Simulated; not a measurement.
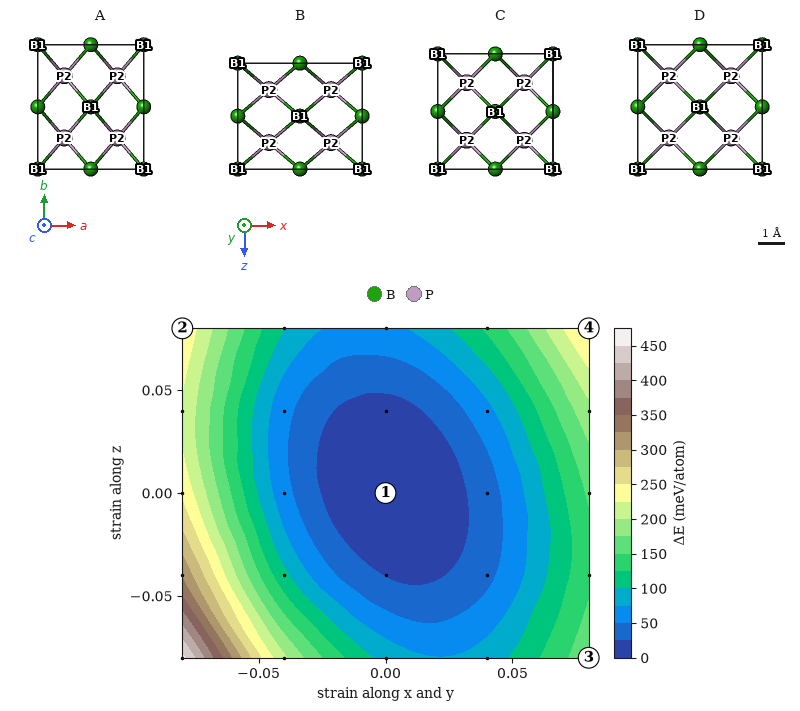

A scan of crystalline BP (F-43m): the cell is strained equally along x and y and separately along z, with the atoms kept at their fractional coordinates. x, y and z are the Cartesian axes of the input. The map is interpolated between the computed points (dots). The frames are shuffled; each belongs to one numbered point. The picture is a ball-and-stick view of the conventional cell (4 times the calculation's cell), seen along the c axis. Lengths and directions refer to the drawn axes.

All numbers below come from DFT PBE, scalar-relativistic, plane waves, PAW. Set-up: plane-wave cutoff 420 eV; k-point mesh 10 × 10 × 10; occupations gaussian; smearing width 0.05 eV; no spin polarisation. Energies (free energies at the smearing named) are counted from the cell as listed in its source, which wasn't relaxed.

Q: Which frame belongs to which numbered point?

A: Point 1 is frame C, at (0.000, 0.000) and 0 meV/atom; 2 is frame A, at (−0.080, 0.080) and 246 meV/atom; 3 is frame B, at (0.080, −0.080) and 167 meV/atom; 4 is frame D, at (0.080, 0.080) and 259 meV/atom. In pairs of (strain along x and y; strain along z): the lowest computed point lies at (0.000, 0.000) (0 meV/atom), the highest at (−0.080, −0.080) (456 meV/atom). The valley is tilted: raising the in-plane strain is made harder by raising the strain along z. Over the ranges scanned the energy rises more along the first axis, the in-plane strain. The pressure runs from −23.4 GPa at (0.080, 0.080) to 67.1 GPa at (−0.080, −0.080). The band gap on the mesh, 1.24 eV in the reference, closes at 5 of the 25 computed points.

Time and hardware: 25 of the runs behind this (PBE single point; inputs of 2 atoms) took 0.69 to 2.2 s of wall time each (median 1.5 s), on one thread of Arm Neoverse V2 or Intel Xeon Platinum 8488C (Sapphire Rapids). Launch command: `dft run input.yaml --threads 1 --pin off --max-ram 2560MiB --backend cpu --events-out ev --progress --plain --runs-dir out`. The hosts were shared, and the program was a development build.
